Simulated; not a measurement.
```xyz
20
Lattice="8.0104 0.0000 0.0000 -4.0052 6.9372 0.0000 0.0000 0.0000 23.7693" Properties=species:S:1:pos:R:3 pbc="T T T"
As    4.0052    0.0000    8.0000
As    2.0026    3.4686    8.0000
As    0.0000    0.0000    8.0000
As   -2.0026    3.4686    8.0000
Al   -2.0026    5.7810    8.8175
Al    0.0000    2.3124    8.8175
Al    2.0026    5.7810    8.8175
Al    4.0052    2.3124    8.8175
As    1.9899    5.8814   11.3990
As    4.0116    2.2161   11.3418
As   -2.0175    5.8823   11.3983
As    0.0071    2.2198   11.3375
Al   -0.0144    4.5797   11.6469
Al    2.0114    1.2543   12.3700
Al    3.9917    4.5763   11.6479
Al    6.0212    1.2540   12.3681
O     6.1565    1.3094   14.0871
O     2.1267    1.3090   14.0904
H     5.3708    1.2151   14.6431
H     1.3234    1.2264   14.6260
```

Relaxed with some atoms held in place (force components of up to 0.3 eV/Å remain on those).

Method: DFT PBE+D3(BJ), scalar-relativistic, plane waves, PAW.

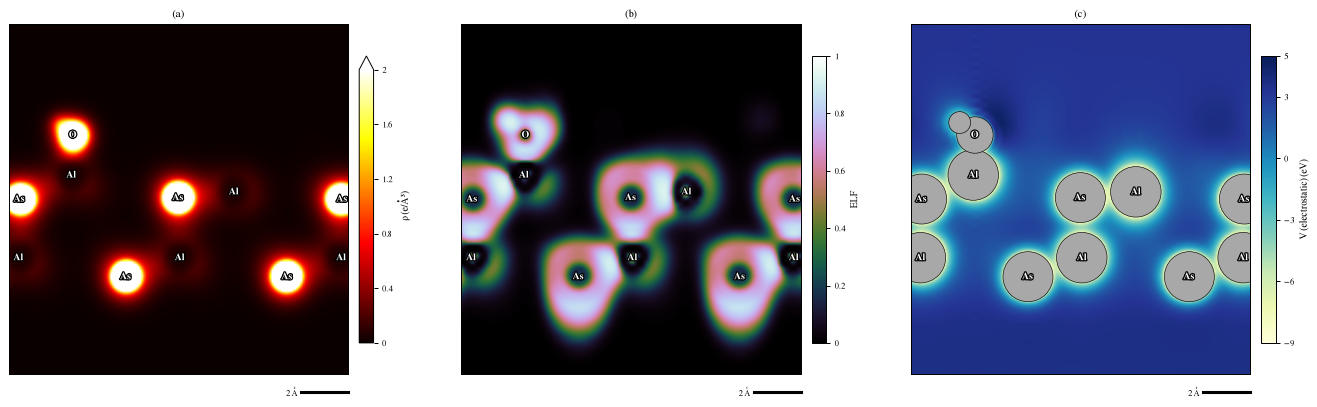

Al₄As₄HO (slab). (a) valence pseudo-density; (b) ELF; (c) electrostatic potential energy of an electron on the (110) plane of the calculation cell, a cut from vacuum to vacuum. Grey discs cover the atomic cores in the potential map.

### Read the bonding off the picture.

The plane passes through As, Al and O nuclei.
Atoms just off the plane (H, 0.4 Å away) can leave unmarked features too.
Al–O (1.73 Å): ρ at the midpoint is about 0.85 e/Å³; the ELF peaks at about 0.85 in the valence shell of O, 0.6 Å from its nucleus, and is about 0.80 at the midpoint.
Al–As (2.40 Å): ρ is about 0.52 e/Å³ halfway; the ELF peaks at about 0.90 between the atoms.
Al–As (2.45 Å): ρ at the midpoint is about 0.47 e/Å³; the ELF peaks at about 0.90 between the atoms.
Al–As (2.52 Å): the density is about 0.42 e/Å³ at the midpoint; the ELF peaks at about 0.90 between the atoms.
Al–As (2.58 Å): the density is about 0.37 e/Å³ at the midpoint; the ELF peaks at about 0.85 between the atoms.
The density dies away to nearly zero in the vacuum.
The ELF also peaks beside As and O, away from the bonds: lone-pair regions.

### Does the calculation make it a metal, or give it a gap?

It has no gap at the Fermi level in this calculation.

A run of the PBE+D3(BJ) relaxation behind this (20 atoms in its input) took 5.7 min on 4 threads of Arm Neoverse V2, with a peak memory of 2.8 GiB. Command: `dft run input.yaml --threads 4 --pin off --max-ram 10240MiB --backend cpu --events-out ev --progress --plain --runs-dir out`. The host was shared, and the program was a development build.
